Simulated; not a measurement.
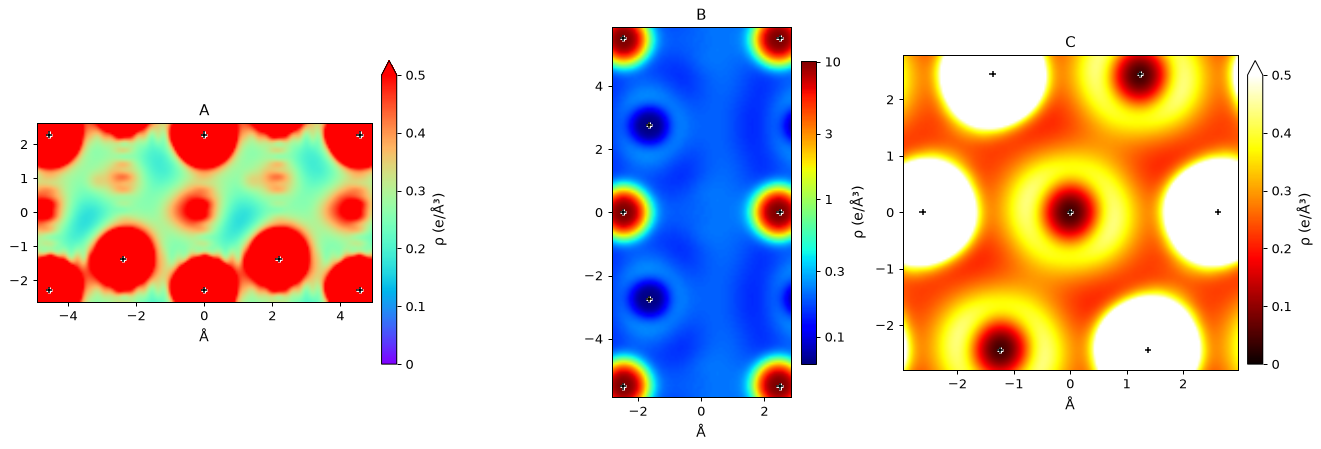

The valence electron density of 3 systems, each on a plane through atoms (crosses mark nuclei in the plane).

Method: DFT PBEsol, scalar-relativistic, plane waves, PAW.

System 1: CoGe, the (100) plane of the conventional cell. Space group P2₁; a structure from a database of computed crystals, not necessarily the ambient phase; changed on purpose from its base cell (strain -0.0100 x Voigt [0, 0, 0, 1, 0, 0], atoms carried along); computed without spin polarisation.

```
CELL_PARAMETERS angstrom
0.00000 4.56754 -0.02284
-4.56754 0.00000 0.00000
0.00000 -0.02284 4.56754
ATOMIC_POSITIONS crystal
Co 0.88832 0.86168 0.13832
Co 0.61168 0.63832 0.63832
Co 0.11168 0.36168 0.86168
Co 0.38832 0.13832 0.36168
Ge 0.59006 0.15994 0.84006
Ge 0.90994 0.34006 0.34006
Ge 0.40994 0.65994 0.15994
Ge 0.09006 0.84006 0.65994
```

System 2: TiAl, the (11̄0) plane of the conventional cell. Space group Amm2; a structure from a database of computed crystals, not necessarily the ambient phase; changed on purpose from its base cell (strain +0.0150 x Voigt [1, 0, 0, 0, 0, 0], atoms carried along); computed pressure about −4 GPa in this cell; computed without spin polarisation.

```cif
data_structure
_symmetry_space_group_name_H-M 'P 1'
_symmetry_Int_Tables_number 1
_cell_length_a 4.6781
_cell_length_b 2.9103
_cell_length_c 4.9662
_cell_angle_alpha 90.000
_cell_angle_beta 90.000
_cell_angle_gamma 90.000
_cell_volume 67.61
loop_
_atom_site_label
_atom_site_type_symbol
_atom_site_fract_x
_atom_site_fract_y
_atom_site_fract_z
_atom_site_occupancy
Ti1 Ti 0.00000 0.50000 0.50000 1
Ti2 Ti 0.00000 0.00000 0.00000 1
Al1 Al 0.50000 0.00000 0.66667 1
Al2 Al 0.50000 0.50000 0.16667 1
```

System 3: TiSi, the (111) plane of the conventional cell. Space group Cmmm; a structure from a database of computed crystals, not necessarily the ambient phase; computed without spin polarisation.

```xyz
4
Lattice="3.6053 0.0000 0.0000 0.0000 4.1326 0.0000 0.0000 0.0000 3.7927" Properties=species:S:1:pos:R:3 pbc="T T T"
Ti    0.0000    2.0663    0.0000
Ti    1.8027    0.0000    0.0000
Si    0.0000    0.0000    1.8964
Si    1.8027    2.0663    1.8964
```

Question: Match each panel to its system.

Answer: Panel A is system 1, CoGe: the plane holds Co and Ge. Co–Ge (2.37 Å): ρ at the midpoint is about 0.46 e/Å³. Panel B is system 2, TiAl: the plane holds Ti and Al. Ti–Al (2.88 Å): the density is about 0.2 e/Å³ at the midpoint. Panel C is system 3, TiSi: the plane holds Ti and Si. Ti–Si (2.62 Å): ρ is about 0.3 e/Å³ halfway.

Run times: 3 timed runs behind this (PBEsol single point; inputs of 2 to 8 atoms) took 20 to 62 s of wall time each, on 1 to 2 threads of AMD EPYC 7R43 (Zen 3) or Intel Xeon 6975P-C (Granite Rapids). Launch command of the longest: `dft run input.yaml --threads 2 --pin off --max-ram 5120MiB --backend cpu --events-out ev --progress --plain --runs-dir out`. The hosts were shared, so the times are rough. The program was a development build.
